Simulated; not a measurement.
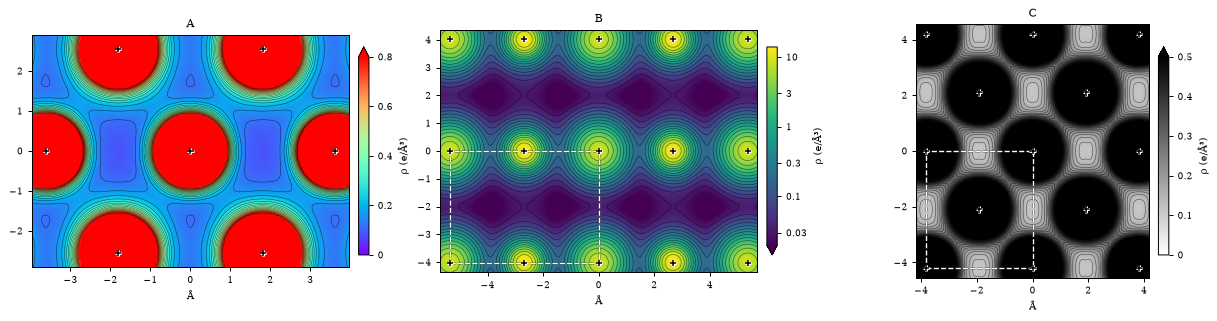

The valence charge density (pseudo) of 3 systems, each on a plane through atoms (crosses mark nuclei in the plane).

These are results of an electronic-structure code, DFT, LDA, PAW with the program's default frozen-core files, scalar-relativistic, not measurements.

System 1: HgPt, the (110) plane of the conventional cell. Space group P4/mmm.

```
Hg Pt
1.0
     2.97100    0.00000    0.00000
     0.00000    2.97100    0.00000
     0.00000    0.00000    3.82500
Hg Pt
1 1
Direct
  0.00000 0.00000 0.00000
  0.50000 0.50000 0.50000
```

System 2: TlF, the (100) plane of the conventional cell. Space group C2/m; changed on purpose from its base cell (equal xy, yz and zx shear strains of -1 %, PAW files); computed pressure about −2 GPa in this cell.

System 3: LuHg, the (011̄) plane of the conventional cell. Space group Pm-3m; computed pressure about −5 GPa in this cell; computed without spin polarisation.

```yaml
crystal:
  lattice:
    - [3.61898, 0.00000, 0.00000]
    - [0.00000, 3.61898, 0.00000]
    - [0.00000, 0.00000, 3.61898]
  atoms:
    - { symbol: Lu, position: [0.50000, 0.50000, 0.50000] }
    - { symbol: Hg, position: [0.00000, 0.00000, 0.00000] }
```

Which map belongs to which system?

Panel A is system 3, LuHg: the plane holds Lu and Hg. Lu–Hg (3.13 Å): the density is about 0.18 e/Å³ at the midpoint. Panel B is system 2, TlF: the plane holds Tl and F. Tl–F (2.68 Å): ρ at the midpoint is about 0.21 e/Å³. Panel C is system 1, HgPt: the plane holds Hg and Pt. Hg–Pt (2.84 Å): ρ is about 0.32 e/Å³ halfway.

Run times: 3 timed runs behind this (inputs of 2 atoms) took 9.5 to 17 s of wall time each, on one thread of Arm Neoverse V1 or Intel Xeon Platinum 8488C (Sapphire Rapids). Launch command: `dft run input.yaml --threads 1 --pin off --max-ram 3072MiB --backend cpu --events-out ev --progress --plain --runs-dir out`. The hosts were shared, and the program was a development build.
